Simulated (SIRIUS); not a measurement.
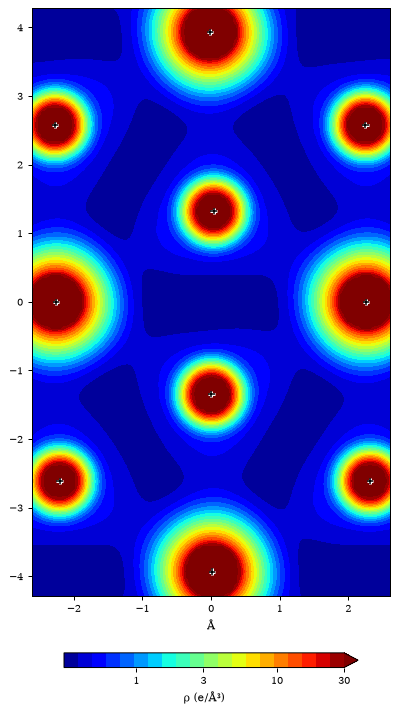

The total electron density on a plane through atoms (crosses mark nuclei in the plane).

Method: SIRIUS, Kohn-Sham DFT of a periodic cell, PBEsol, all-electron FP-LAPW.

Candidates:
A. Ir, a = 3.83 Å, b = 3.83 Å, c = 3.83 Å, α = 90.00°, β = 90.00°, γ = 90.00°. Space group Fm-3m.
B. MoS2, a = 3.18 Å, b = 3.18 Å, c = 17.33 Å, α = 90.00°, β = 90.00°, γ = 120.00°. Space group P-6m2; a cell that goes back to a database of computed crystals (as listed there, or changed since), not necessarily the ambient phase.
C. Si2W, a = 3.21 Å, b = 3.21 Å, c = 4.53 Å, α = 110.79°, β = 110.79°, γ = 90.00°. Space group P1; not relaxed (largest force 0.9 eV/Å).

**Which candidate gave the map?**

Candidate C: Si2W on the (11̄0) plane of the conventional cell, which holds W and Si. Si–Si (2.55 Å): ρ at the midpoint is about 0.34 e/Å³. Si–W (2.58 Å): the density is about 0.45 e/Å³ at the midpoint.

Time and hardware: 3 timed runs behind this (PBEsol single point) needed 43 s to 26 min of wall time each, on 1 to 2 threads of AMD EPYC 7571 or Arm Neoverse V1. The hosts were shared with other jobs.
